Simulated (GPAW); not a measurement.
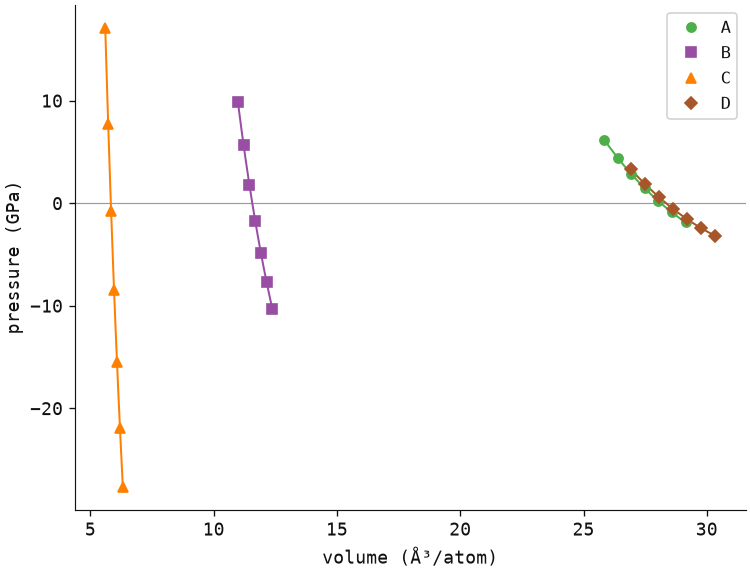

The figure shows the pressure against volume, with one curve for each compound, for BN, BP, GaSb and InAs (all in space group F-43m (No. 216)). The labels are replaced by letters.

Method: PAW DFT in plane waves, on a grid or in atomic orbitals, no spin polarisation; energies at scaled volumes of the given cell, shape and fractions fixed, counted from the fit's minimum, third-order Birch-Murnaghan fit (GPAW 26.7.0). Level: r2SCAN with D4.

- occupations: Fermi–Dirac
- smearing width: 0.05 eV
- potentials: GPAW PAW data sets (gpaw data 1.2.1)

Question: Which letter stands for which compound?

Answer: A: InAs; B: BP; C: BN; D: GaSb.

Caveats: the fit and the printed pressures may not fully agree, or the minimum may lie near the end of the range.

Cost: 4 timed runs behind this (r2SCAN+D4 equation of state; inputs of 2 atoms) took 4 to 5.8 min of wall time each, on one thread of Arm Neoverse V1 or Arm Neoverse V2. The hosts were shared, so the times are rough.
